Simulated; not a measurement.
System: BaF₂, space group Fm-3m (No. 225).

Structure:
```xyz
3
Lattice="0.0000 3.1000 3.1000 3.1000 0.0000 3.1000 3.1000 3.1000 0.0000" Properties=species:S:1:pos:R:3 pbc="T T T"
Ba    0.0000    0.0000    0.0000
F     1.5500    1.5500    1.5500
F     4.6501    4.6501    4.6501
```

Method: all atoms of one element of a crystal moved along a line, all else fixed, by plane-wave density functional theory with PAW datasets, free energies less that of the undisturbed cell; scalar-relativistic. Level: r2SCAN, no spin polarisation.

- wave cutoff: 500 eV
- k mesh: 6×6×6
- occupations: Gaussian
- smearing width: 0.05 eV
- k shift: (0, 0, 0) (mesh steps)
- start: as given
- moved element: F
- direction: (0.7071, −0.7071, 0) (Cartesian unit vector)

The points at displacement −0.075, −0.025, 0.05 and 0.1 follow from computed ones by symmetry.

Describe the result: the energy change and force along the direction (sum over moved atoms) against displacement. The displacement takes the values −0.1000, −0.0750, −0.0500, −0.0250, 0.0000, 0.0125, 0.0250, 0.0375, 0.0500, 0.0625, 0.0750, 0.0875, 0.1000 Å.

The energy change is 0.0187 eV/cell at displacement −0.1000 Å and 0.0187 eV/cell at 0.1000 Å; the lowest computed point is at displacement 0.0000 Å (0.0000 eV/cell), in a single well. The force along the direction (sum over moved atoms) falls from 0.3767 eV/Å at displacement −0.1000 Å to −0.3767 eV/Å at 0.1000 Å, and changes sign near 0.000 Å. The harmonic force constant k (E = k x²/2 near the start) is 3.69 eV/Å².

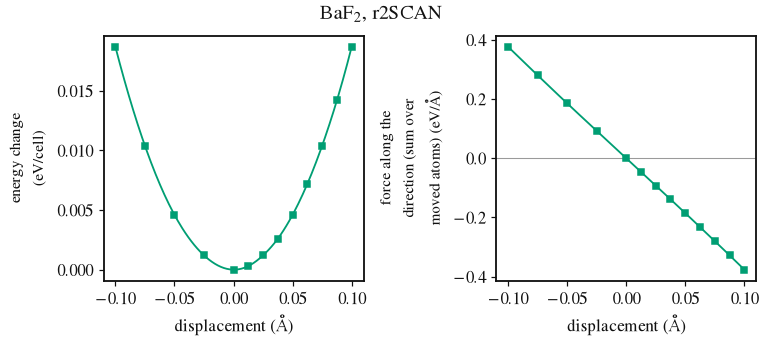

Note: reference crystal is not relaxed.

Time and hardware: 9 of the runs behind this (r2SCAN single point; inputs of 3 atoms) took 3.7 to 15 s of wall time each (median 8.6 s), on one thread of Arm Neoverse V1 or virtual AMD Turin (Zen 5). Launch command: `dft run input.yaml --threads 1 --pin off --max-ram 2560MiB --backend cpu --events-out ev --progress --plain --runs-dir out`. The hosts were shared, so the times are rough. The program was a development build.
